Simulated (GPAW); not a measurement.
System: Ni2Al3, space group P-3m1 (No. 164), 5 atoms in the cell.

```cif
data_structure
_symmetry_space_group_name_H-M 'P-3m1'
_symmetry_Int_Tables_number 164
_cell_length_a 3.9942
_cell_length_b 3.9942
_cell_length_c 4.8809
_cell_angle_alpha 90.000
_cell_angle_beta 90.000
_cell_angle_gamma 120.000
_cell_volume 67.44
loop_
_atom_site_label
_atom_site_type_symbol
_atom_site_symmetry_multiplicity
_atom_site_Wyckoff_symbol
_atom_site_fract_x
_atom_site_fract_y
_atom_site_fract_z
_atom_site_occupancy
Ni1 Ni 2 d 0.66667 0.33333 0.85343 1
Al1 Al 2 d 0.66667 0.33333 0.35192 1
Al2 Al 1 a 0.00000 0.00000 0.00000 1
```

Level of theory: LDA, the program's PAW data sets (release 1.2.1) made for this functional, collinear spin, ferromagnetic start that ends with little or no moment, no spin-orbit coupling, 5×5×4 k mesh, 600 eV cutoff, Fermi-Dirac smearing of 0.05 eV; code GPAW.

What will the band structure look like? The path is Γ–M–K–Γ–A–L–H–A|L–M|K–H.

A metal: 4 bands cross the Fermi level along this path. Bands cross the Fermi level on Γ–M, K–Γ, Γ–A, A–L, L–H, H–A and K–H, and not on M–K and L–M. At M the nearest levels lie 1.39 eV below and 1.25 eV above the Fermi level.

The k mesh is coarse (spacing up to 0.36 Å⁻¹), so the values aren't converged. The cell is at −4 GPa in this functional. The cell comes from a database of computed structures, and whether it is the stable form of this composition wasn't checked. Bands are joined in order of energy, so crossings between the computed points show as kinks or gaps.

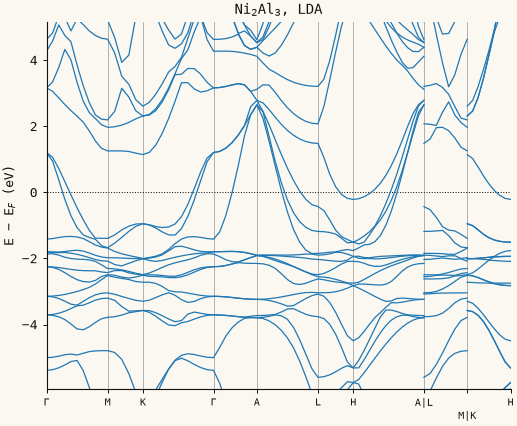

Band structure. Energies are counted from the Fermi level.

Run time: the LDA band structure behind this (5 atoms in its input) took 4.1 min (wall time) on one thread of Arm Neoverse V2. The host was shared with other jobs.
